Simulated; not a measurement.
A series of calculations on NbP

**1. Relaxation**

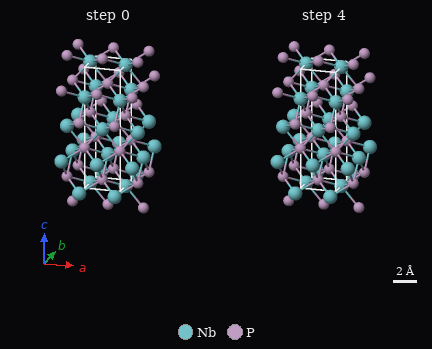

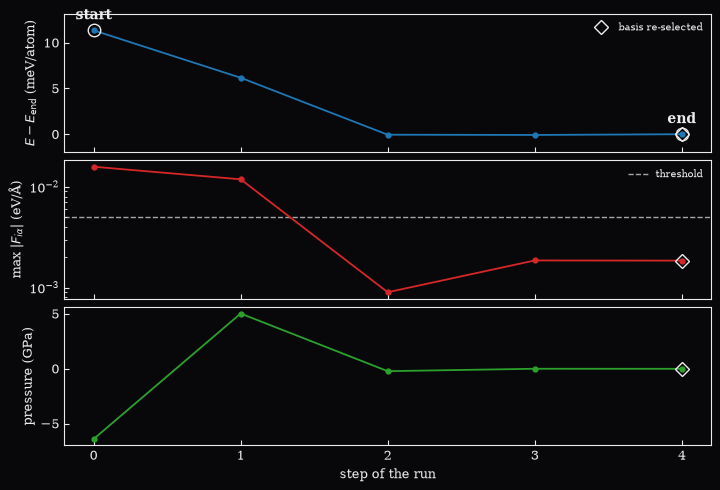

First and last geometry of a relaxation of crystalline NbP (set up in I4_1md), with the history of the run. The picture is a ball-and-stick view of the conventional cell (2 times the calculation's cell), seen from a free direction. Lengths and directions refer to the drawn axes.

Method: DFT PBEsol, scalar-relativistic, plane waves, PAW. Settings: plane-wave cutoff 420 eV; k-point mesh 18 × 18 × 18; occupations gaussian; smearing width 0.1 eV; no spin polarisation; cell and atoms relaxed; force threshold 0.005 eV/Å; at most 80 steps.

What do the curves and the structures tell?

Answer. It converged. No atom moves by more than 0.005 Å relative to the cell. The drawn cell changes as follows: a = b 3.350 → 3.320 Å (−0.9 %), c 11.480 → 11.290 Å (−1.7 %); the volume changes by −3.4 %. Among the contacts that change: Nb–Nb 3.323 → 3.275 Å, Nb–P 2.553 → 2.525 Å. The space group stays I4_1md (No. 109). After 3 accepted moves (4 points after the start) the energy has fallen by 11.3 meV per atom. Largest force component: 0.016 eV/Å at the start, 0.0019 eV/Å at the end. Pressure: −6.41 GPa at the start and −0.01 GPa at the end. The SCF was repeated once at an unchanged geometry on a basis and grid sized afresh for the cell, which shifted the energy by 0.1 meV per atom at most.

**2. Relaxation**

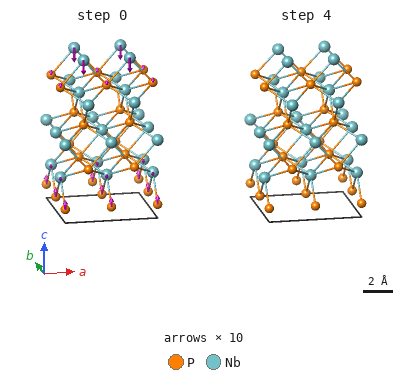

The structure of a slab of composition NbP (cut from the I4_1md phase) before (left) and after (right) a relaxation, at one scale. The purple arrows give the displacements, magnified 10 times.

Style: ball-and-stick. Shown: the 2 × 2 repeat of the cell, outlined in the plane, without the vacuum, slightly off an axis.

Case: (0 0 1) slab, atoms relaxed. The slab is the (0 0 1) face of NbP.

Computed with DFT PBEsol, scalar-relativistic, plane waves, PAW. Settings: plane-wave cutoff 420 eV; k-point mesh 10 × 10 × 1; occupations gaussian; smearing width 0.1 eV; no spin polarisation; dipole correction; atoms relaxed in a fixed cell; force threshold 0.02 eV/Å; at most 60 steps.

Q: Summarise the run.

A: The largest move relative to the structure's centre is that of a Nb atom, 0.11 Å along the normal (−c). Largest moves by element: Nb 0.11 Å, P 0.07 Å. The cell doesn't change. Some distances before and after: Nb–P 2.519 → 2.410 Å, Nb–Nb 3.275 → 3.185 Å, Nb–P 2.519 → 2.442 Å, Nb–Nb 3.275 → 3.311 Å. Among the angles between lasting bonds that change: Nb–P–Nb 82.5° → 87.1°, P–Nb–P 82.5° → 87.1°, Nb–P–Nb 82.5° → 85.7°. After 4 geometry steps the energy has fallen by 0.135 eV per cell of the calculation. Largest force component: 1.3 eV/Å at the start, 0.011 eV/Å at the end.

**3. A change**

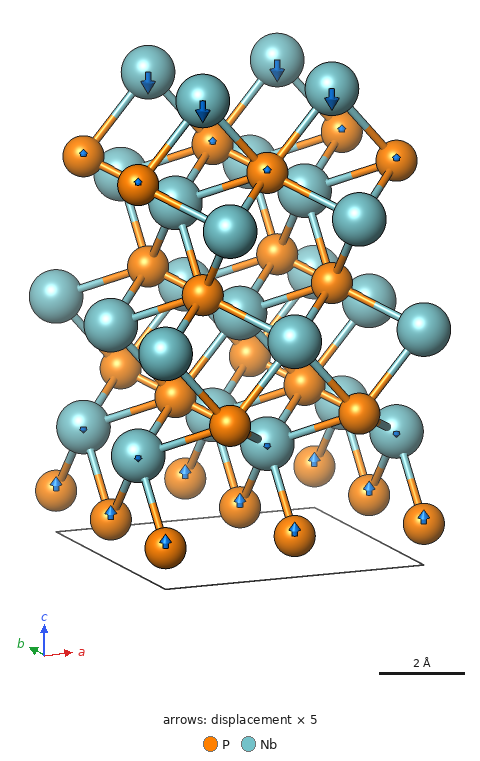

A (0 0 1) slab of NbP as cut from the relaxed bulk. The blue arrows show how the atoms are displaced, magnified 5 times. Style: ball-and-stick. Shown: the 2 × 2 repeat of the cell, outlined in the plane, without the vacuum, slightly off an axis.

The calculation used DFT PBEsol, scalar-relativistic, plane waves, PAW. (plane-wave cutoff 420 eV; occupations gaussian; smearing width 0.1 eV; no spin polarisation) The k-mesh is chosen for each cell (10×10×6, 10×10×1).

**What was done to the structure, and with what result?**

The atoms of the slab are relaxed at the bulk's in-plane cell. The surface energy (mean of the two faces) falls from 4.52 to 4.42 J/m². The top spacing, between the Nb and P planes, goes from 1.89 to 1.75 Å (−7.7 %), the bottom one (P to Nb) from 1.89 to 1.79 Å (−5.4 %). The cell stays as it was. A Nb atom moves most relative to the structure's centre: 0.11 Å along the normal (−c). Largest moves by element: Nb 0.11 Å, P 0.07 Å. Some distances before and after: Nb–P 2.522 → 2.410 to 2.543 Å.

Wall times, where recorded: PBEsol single point (2 runs, 4 to 8 atoms), 25 to 27 s each; PBEsol relaxation (8 atoms), 1.9 min; PBEsol cell relaxation (4 atoms), 6.3 min. They ran on one thread of various AMD EPYC and Intel Xeon processors. Launch command: `dft run input.yaml --threads 1 --pin off --max-ram 2560MiB --backend cpu --events-out ev --progress --plain --runs-dir out`. Each time covers all that its run computed. The hosts were shared, and the program was a development build.
